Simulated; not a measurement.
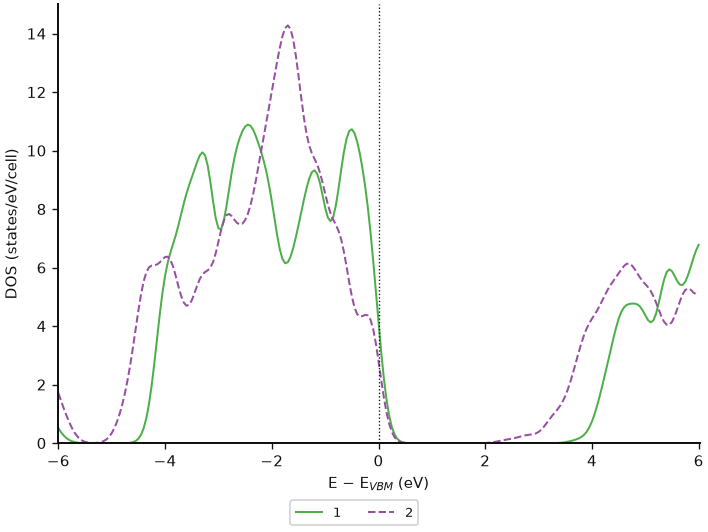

Densities of states of two runs on BiPbClO2, space group Cmcm, 10 atoms in the cell, each from its own valence-band top, built from the levels of each run's k mesh with Gaussians 0.4 eV wide, which blur the band edges.

Base run: DFT with r2SCAN, PAW plane waves, no spin polarisation, 4×3×4 k mesh, 500 eV cutoff.

The second run changes hamiltonian.hubbard from the default to { sites: [{ species: Bi, l: p, u_eff: 20.0 }] } and scf.max_iter from the default to 60.

Which curve is the changed run?

Curve 1. The base run has a gap of 2.40 eV on its mesh; the changed run has a gap of 3.75 eV on its mesh. The changed input is faulty (an enormous or negative U), so its curve is no property of the material.

On the base run: The atoms aren't at rest in this cell (largest force 0.9 eV/Å), so the relaxed material can differ. Spin-orbit coupling is left out, which matters for Bi and Pb.

Timing: of two timed runs behind this (inputs of 10 atoms), the shorter took 14 s of wall time and the longer 21 s, on one thread of Intel Xeon 6975P-C (Granite Rapids). The hosts were shared, so the times are rough. The program was a development build.
